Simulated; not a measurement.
**GeSe2: density, localisation and related maps**

```
Ge Se
1.0
     5.79914    0.00000    0.00000
     0.00000    5.79914    0.00000
     0.00000    0.00000    9.59573
Ge Se
4 8
Direct
  0.00000 0.50000 0.25000
  0.50000 0.00000 0.75000
  0.00000 0.00000 0.00000
  0.50000 0.50000 0.50000
  0.25000 0.24998 0.37500
  0.75000 0.74998 0.87500
  0.74998 0.25000 0.12500
  0.24998 0.75000 0.62500
  0.25002 0.75000 0.12500
  0.75002 0.25000 0.62500
  0.25000 0.25002 0.87500
  0.75000 0.75002 0.37500
```

Space group I-42d; a structure from a database of computed crystals, not necessarily the ambient phase; PAW files of the earlier set (soft_1).

Computed with DFT PBEsol, scalar-relativistic, plane waves, PAW.

In a PAW calculation such maps are meaningful between the atoms, not at the nuclei.

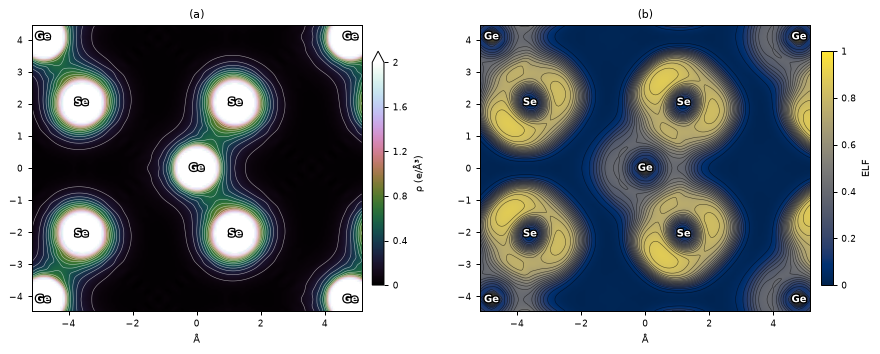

Figure 1. (a) valence electron density; (b) electron localisation function on the (110) plane of the conventional cell.

What do the fields say about this system?

Answer.
- The plane passes through Ge and Se nuclei.
- Ge–Se (2.38 Å): the density is about 0.6 e/Å³ at the midpoint; the ELF is about 0.75 at the midpoint.
- Between the atoms the lowest density in this plane is 0.008 e/Å³.
- The ELF also peaks beside Se, away from the bonds: lone-pair regions.
- The features right at Ge lie inside the PAW spheres, where the map follows smoothed inner orbitals and isn't to be read closely.

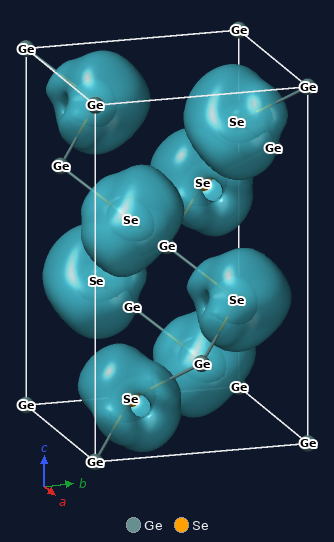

Figure 2. Isosurface of the electron localisation function at 0.65 (cyan), seen slightly off an axis. Only the valence region is drawn (cores and ρ < 0.01 e/Å³ removed). Sticks mark near contacts.

Describe the localisation domains.

Answer. At this value the surface marks out eight regions on Se in which the atom's valence shell and bonds are merged, counted in one cell of 12 atoms. Regions shared between cells count once.

Metal or insulator at this level of theory?

Answer. It is gapped, with a Kohn–Sham gap of 1.4 eV on the k-point mesh (the band edges may lie off the mesh, which would make the gap smaller).

Time and hardware: a run of the PBEsol cell relaxation behind this (6 atoms in its input) needed 48 s of wall time on 4 threads of Intel Xeon Platinum 8259CL (Skylake/Cascade Lake), with a peak memory of 0.73 GiB. The command was `dft run input.yaml --threads 4 --pin off --max-ram 8192MiB --backend cpu --events-out ev --progress --plain --runs-dir out`. The host was shared, and the program was a development build.
